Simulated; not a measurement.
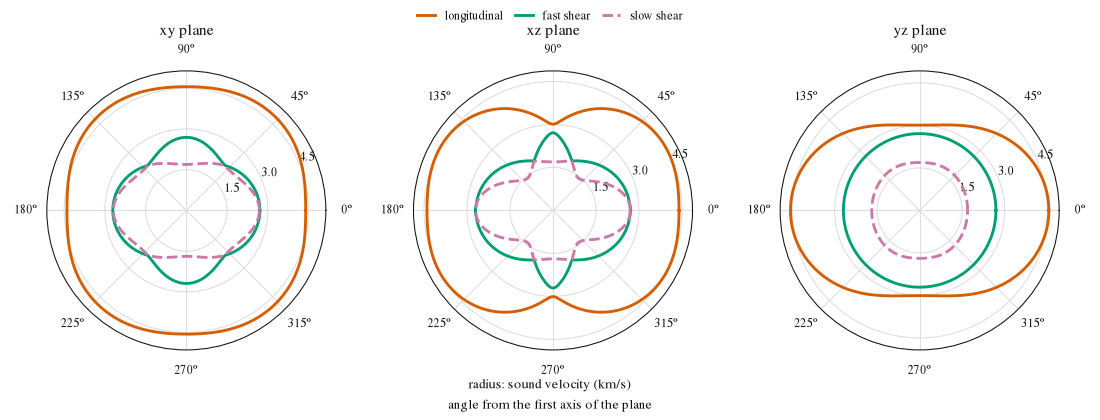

Method: elastic stress-strain coefficients at zero temperature from small strains of the given cell, Voigt order xx yy zz yz xz xy, Cartesian axes of the cell vectors; plane waves with PAW datasets, Γ-centred k mesh. Level: PBE, no spin polarisation.

wave cutoff 420 eV; k mesh 6×6×12; occupations Fermi–Dirac; smearing width 0.15 eV; ions relaxed; strain amplitude 0.005.

Starting cell:
```xyz
6
Lattice="5.8008 0.0000 0.0000 0.0000 6.2797 0.0000 0.0000 0.0000 3.0163" Properties=species:S:1:pos:R:3 pbc="T T T"
Ge    0.9842    3.9439    0.0000
Ge    4.8165    2.3358    0.0000
Ge    1.9161    0.8041    1.5081
Ge    3.8846    5.4757    1.5081
Pt    0.0000    0.0000    0.0000
Pt    2.9004    3.1399    1.5081
```

Sound velocities against the direction of travel in the xy, xz and yz planes, from the elastic constants and the density for Ge₂Pt, space group Pnnm (No. 58).

Along x the longitudinal wave runs at 4.40 km/s and the transverse ones at 2.71 and 2.69 km/s; along y the longitudinal wave runs at 4.56 km/s and the transverse ones at 2.69 and 1.69 km/s; along z the longitudinal wave runs at 3.01 km/s and the transverse ones at 2.71 and 1.69 km/s; along x + y they run at 4.75, 2.26 and 2.17 km/s (density 10.3 g/cm³). Over all directions E runs from 47 to 162 GPa, a ratio of 3.5, a strong anisotropy. E is 99 GPa along x, 142 GPa along y and 47 GPa along z, and 126 GPa along the body diagonal x + y + z. The Hill averages are K = 104 GPa and G = 45 GPa, Poisson's ratio 0.31; K/G = 2.32, above Pugh's empirical 1.75, a sign of ductile behaviour in a metal.

Caveats: metal sensitive to the k mesh.

The PBE elastic-constant run behind this (6 atoms in its input) took 43 min (wall time) on 2 threads of Intel Xeon at 2.5 GHz (Skylake/Cascade Lake), with a peak memory of 1.2 GiB. Launch command: `dft run input.yaml --threads 2 --pin off --max-ram 7168MiB --backend cpu --events-out ev --progress --plain --runs-dir out`. The host was shared, and the program was a development build.
